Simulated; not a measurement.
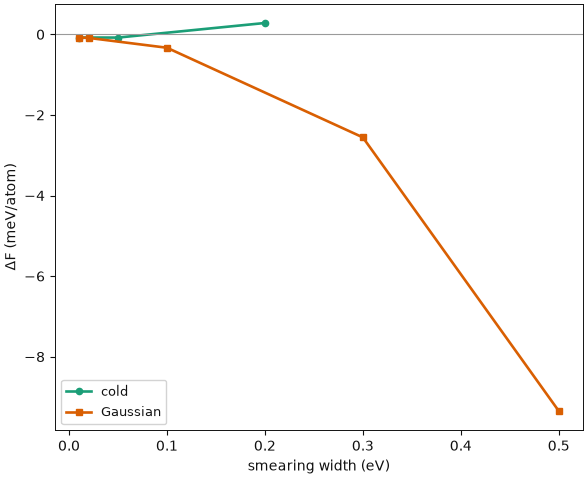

Free energy against smearing width for several smearing schemes.
NbAs₂ (C2/m, 6 atoms in the cell); DFT PBEsol, scalar-relativistic, plane waves, PAW; cutoff 420 eV, 12×12×6 k-mesh.
ΔF is counted from the tetrahedron result.

**How far does each scheme shift the free energy at its largest width?**

Cold smearing: within 1 meV/atom of zero at 0.2 eV. Gaussian smearing: −9.3 meV/atom at 0.5 eV. Plain smearing lowers the free energy by a term of second order in the width; Methfessel–Paxton and cold smearing are built to cancel that term.

Run times: 9 timed runs behind this (PBEsol single point) needed 47 to 74 s of wall time each (median 59 s), on one thread of Intel Xeon Platinum 8375C (Ice Lake). Shared hosts; development build.
